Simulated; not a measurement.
System: zincblende BAs, space group F-43m (No. 216), 2 atoms in the primitive cell. The cell is scaled uniformly. Method: revPBE with D3(BJ) dispersion, built-in PAW, no spin polarisation, no spin-orbit coupling, 10×10×10 k mesh, 420 eV cutoff, Fermi-Dirac smearing of 0.05 eV.

At 13.63 Å³/atom the lowest conduction levels at the points plotted lie 1.45 eV (X), 2.70 eV (L), 3.28 eV (Γ) and 1.21 eV (the mesh minimum) above the valence top at Γ.

Q: How does each level move from 12.81 Å³/atom to 14.44 Å³/atom?

A: X rises by 0.16 eV, L falls by 0.70 eV, Γ falls by 0.15 eV and the mesh minimum rises by 0.13 eV. Straight lines against ln V have slopes of +1.3 eV at X, −5.8 eV at L, −1.2 eV at Γ and +1.1 eV at the mesh minimum.

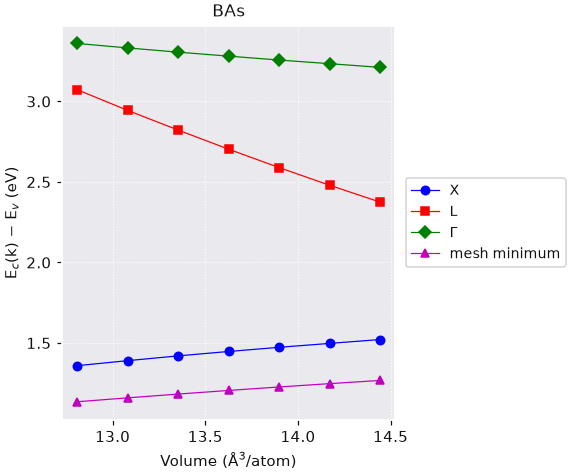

Lowest conduction level at each named k point, counted from the valence-band top at Γ, and the lowest one over the whole k mesh (the mesh minimum, which lies off these points).

```csv
volume,X (eV),L (eV),Γ (eV),mesh minimum (eV),pressure (GPa)
12.81 Å³/atom,1.36,3.07,3.36,1.14,6.2
13.08 Å³/atom,1.39,2.94,3.33,1.16,2.8
13.35 Å³/atom,1.42,2.82,3.31,1.18,−0.2
13.63 Å³/atom,1.45,2.70,3.28,1.21,−3.0
13.90 Å³/atom,1.47,2.59,3.26,1.23,−5.4
14.17 Å³/atom,1.50,2.48,3.23,1.25,−7.6
14.44 Å³/atom,1.52,2.37,3.21,1.27,−9.6
```

Spin-orbit coupling is left out, which matters for As. The PAW data sets were made with another functional. LDA, GGA and most meta-GGA functionals understate gaps.

Time and hardware: 7 timed runs behind this (revPBE+D3(BJ) single point; inputs of 2 atoms) took 1.1 to 1.7 s of wall time each (median 1.3 s), on 2 threads of AMD EPYC 7R43 (Zen 3). Launch command: `dft run input.yaml --threads 2 --pin off --max-ram 5120MiB --backend cpu --events-out ev --progress --plain --runs-dir out`. The hosts were shared with other jobs. The program was a development build.
